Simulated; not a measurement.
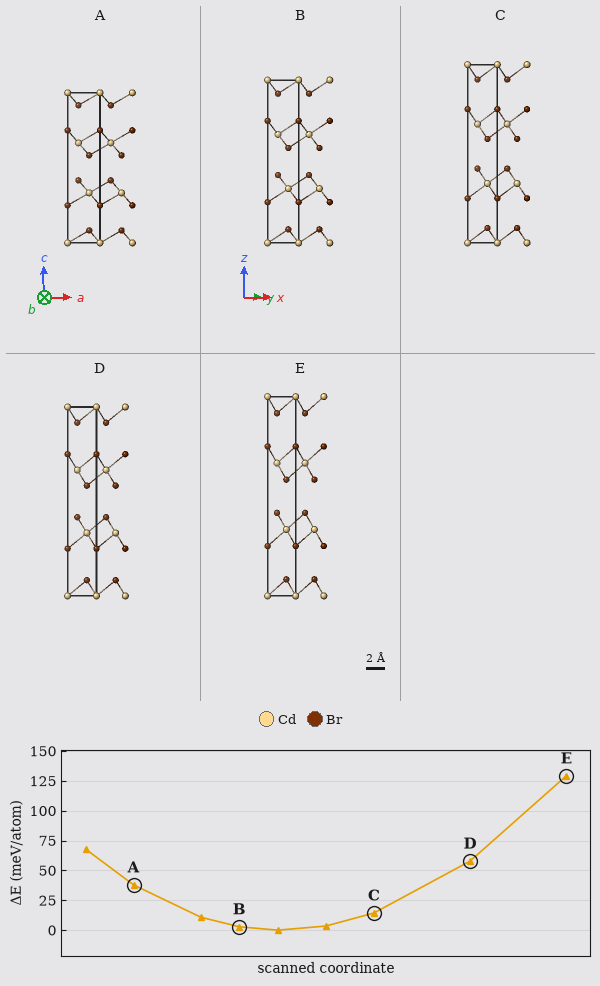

Frames of a one-coordinate scan of crystalline CdBr2 (R-3m). x, y and z are the Cartesian axes of the input. The picture is a ball-and-stick view of the conventional cell (3 times the calculation's cell), repeated 2 × 2 × 1 with one cell outlined, seen along the b axis. Lengths and directions refer to the drawn axes.

Method: DFT PBEsol, scalar-relativistic, plane waves, PAW. Settings: plane-wave cutoff 420 eV; k-point mesh 6 × 6 × 6; occupations gaussian; smearing width 0.05 eV; no spin polarisation. Energies (free energies at the smearing named) are counted from the cell as listed in its source, which wasn't relaxed.

What is being scanned?

Answer. The ratio of the cell's length along z to its lengths across, counted as 1 for the reference, is changed at fixed volume (a c/a path), with the atoms kept at their fractional coordinates. In the frames the relative ratio is 0.85 (A), 0.96 (B), 1.10 (C), 1.20 (D), 1.30 (E). The lowest computed point lies at the relative ratio 1.00 (0.0 meV/atom). The unrelaxed reference is under a pressure of 0.6 GPa. The distortion keeps the space group R-3m. At the relative ratio 1.30 the cell of the drawing goes a 3.950 → 3.619 Å, b 3.950 → 3.619 Å, c 18.670 → 22.239 Å.

Run times: 8 of the runs behind this (PBEsol single point; inputs of 3 atoms) took 3.2 to 5 s of wall time each (median 3.3 s), on one thread of Arm Neoverse V1. Launch command: `dft run input.yaml --threads 1 --pin off --max-ram 2560MiB --backend cpu --events-out ev --progress --plain --runs-dir out`. The hosts were shared with other jobs. The program was a development build.
